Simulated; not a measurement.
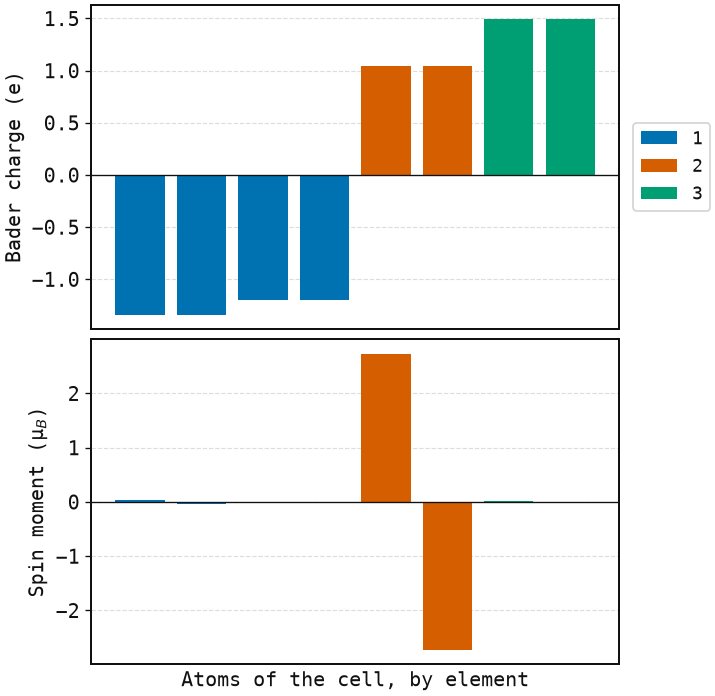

Bader charges of the atoms (positive: electrons lost), with their spin moments below.

Structure: BaCoS2, space group P2/c (No. 13), 8 atoms in the cell, a database entry, rescaled; a = 4.53 Å, b = 8.86 Å, c = 6.38 Å, α = 90.00°, β = 134.76°, γ = 90.00°.

DFT with r2SCAN, PAW plane waves, Ueff = 5.71 eV on Co d, spin-polarised, 6×2×4 k mesh, 500 eV cutoff, Fermi-Dirac smearing of 0.12 eV.

Question: Which number is which element?

Answer: 1 is S; 2 is Co; 3 is Ba. The Bader charges are Ba +1.49 e, Co +1.05 e and S from −1.34 to −1.20 e.

The cell is at 6 GPa in this functional.

Run time: the run behind this (8 atoms in its input) needed 4.3 min (wall time) on one thread (processor not recorded). The program was a development build.
